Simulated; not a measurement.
System: BaTiO₃, space group Amm2 (No. 38).

Input of the run:
```
crystal:
  lattice:
    - [3.9716897091, 0.0, 0.0]
    - [0.0, 2.8910056602, 2.9164937201]
    - [0.0, -2.8910056602, 2.9164937201]
  atoms:
    - { symbol: Ba, position: [0.0, 0.0116336351, 0.0116336351] }
    - { symbol: Ti, position: [0.5, 0.5278559287, 0.5278559287] }
    - { symbol: O, position: [0.0, 0.4871756367, 0.4871756367] }
    - { symbol: O, position: [0.5, 0.493233417, 0.9763213824] }
    - { symbol: O, position: [0.5, 0.9763213824, 0.493233417] }
basis:
  ecutwfc: 420
kpoints:
  mp_grid: { grid: [8, 8, 8] }
hamiltonian:
  xc: pbe
scf:
  occupations: { method: fixed }
output:
  eigenvalues: true
phonons:
  method: dfpt
  dielectric: true
  rigid_motions: translations
  eigenvectors: true
```

Launched with:
```bash
dft run input.yaml --threads 4 --pin off --max-ram 12288MiB --backend cpu --events-out ev --progress --plain --runs-dir out
```

Calculation: infrared-active and silent optical phonons at the zone centre of an insulator with atoms at rest in the given cell, intensity summed over the level, zero macroscopic field, imaginary frequencies are negative; PAW. Level: PBE, no spin polarisation.

wave cutoff 420 eV; k mesh 8×8×8; occupations fixed; pressure 0 GPa.

What does the calculation give for the infrared spectrum of the zone-centre phonons?

One mode is imaginary, the softest at 51.0i cm⁻¹, so the structure is dynamically unstable. The strongest infrared line is at 307.4 cm⁻¹, followed by 337.8 (62 % of it), 473.9 (36 % of it) and 551.5 (32 % of it).

```
frequency (cm⁻¹)  infrared ((D/Å)²/amu)
           -51.0                   71.1
           147.8                   7.12
           153.2                   4.75
           157.4                   1.92
           263.9                  0.188
           286.6                      0
           291.9                  0.343
           307.4                     42
           337.8                   26.2
           451.1                   3.17
           473.9                   15.2
           551.5                   13.6
```

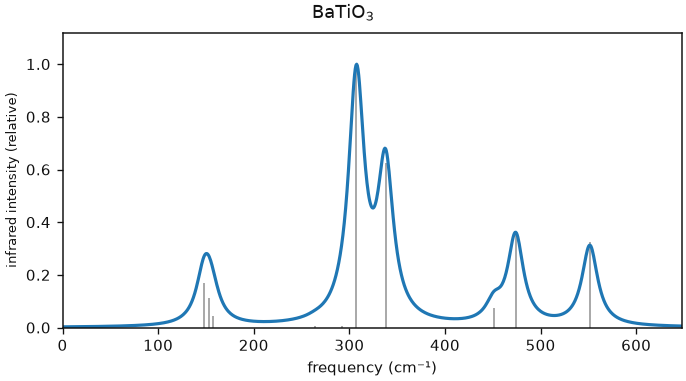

Lines are broadened by Lorentzians of 20 cm⁻¹ full width; the spectrum is scaled to its strongest line. These are zero-field (TO) frequencies; inactive modes don't show. Modes with imaginary frequency are left out of the spectrum.

Time and hardware: the PBE phonon run behind this took 4.1 min on 4 threads of Arm Neoverse V1, with a peak memory of 2.3 GiB. The host was shared with other jobs. The program was a development build.
